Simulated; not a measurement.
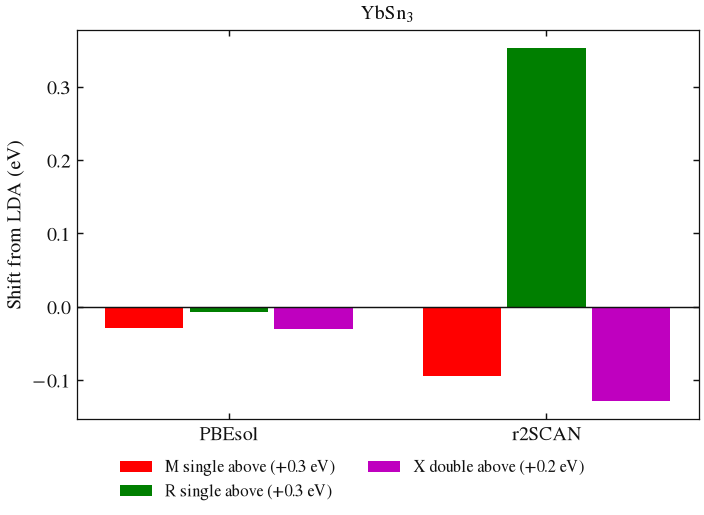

Levels near the Fermi level of YbSn3, space group Pm-3m, 4 atoms in the cell (cubic a = 4.861 Å), a metal, by three methods on one cell, as shifts from LDA. Each level is counted from the Fermi level of its run and named by k point, degeneracy (spin aside) and side; the legend gives its LDA energy. The cell is at −7 GPa in LDA.

Question: Which method departs most from LDA, and how?

Answer: r2SCAN: it moves M single above by −0.10 eV, R single above by +0.35 eV and X double above by −0.13 eV. At these levels the other method stays within 0.03 eV of LDA.

| method | M single above (eV) | R single above (eV) | X double above (eV) |
| --- | --- | --- | --- |
| LDA | 0.34 | 0.30 | 0.19 |
| PBEsol | 0.31 | 0.29 | 0.16 |
| r2SCAN | 0.25 | 0.65 | 0.06 |

Settings. LDA: all-electron LAPW, 6×6×6 k mesh, Fermi-Dirac smearing of 0.05 eV. PBEsol: all-electron LAPW, 6×6×6 k mesh, Fermi-Dirac smearing of 0.05 eV. r2SCAN: all-electron LAPW, 6×6×6 k mesh, Fermi-Dirac smearing of 0.05 eV. No run carries moments or holds spin-orbit coupling.

Spin-orbit coupling is left out, which matters for Yb and Sn. Semilocal functionals put the filled 4f levels of Yb too high. The Fermi levels are those of this mesh and smearing.

Wall time of the runs with 4 atoms in the input: LDA band structure, 61 s; PBEsol band structure, 62 s; r2SCAN band structure, 89 s. They ran on 4 threads of Arm Neoverse V1. Launch command: `dft run input.yaml --threads 4 --pin off --max-ram 12288MiB --backend cpu --events-out ev --progress --plain --runs-dir out`. This isn't a like-for-like benchmark. The hosts were shared with other jobs. The program was a development build.
